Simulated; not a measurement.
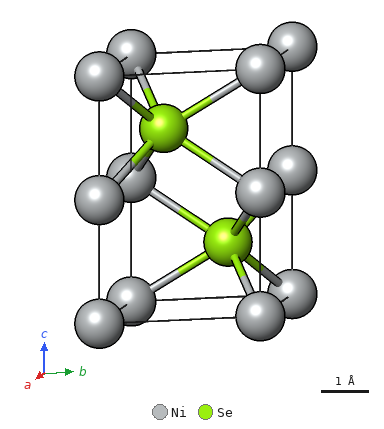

This ball-and-stick model is shown slightly off an axis. The outline marks the conventional unit cell.

The cell is given by a = 3.661 Å, b = 3.661 Å, c = 5.356 Å, α = 90.00°, β = 90.00°, γ = 120.00°.

### Formula?

NiSe. The cell holds 2 Ni, 2 Se, counting shared atoms by their share.

### Space group?

P6_3/mmc (No. 194), with Ni on 2a and Se on 2c.

### Which textbook structure type do you recognise?

Nickel arsenide (NiAs) type.

### Describe the connectivity.

The bonds build a three-dimensional framework.

Starting structure: a structure as deposited in the Crystallography Open Database. Earlier steps of the study may have refined or changed the cell and positions. The program was used for an electronic-structure calculation on it.

At this level of theory the cell isn't at rest (stretched, at -10 GPa), so its distances can differ from those at equilibrium, the more so the softer the solid.

Run time: the run behind this (4 atoms in its input) took 7.2 s of wall time on 2 threads of AMD EPYC 7B13 (Zen 3), with a peak memory of 0.47 GiB. The host was shared, so the time is rough. The program was a development build.
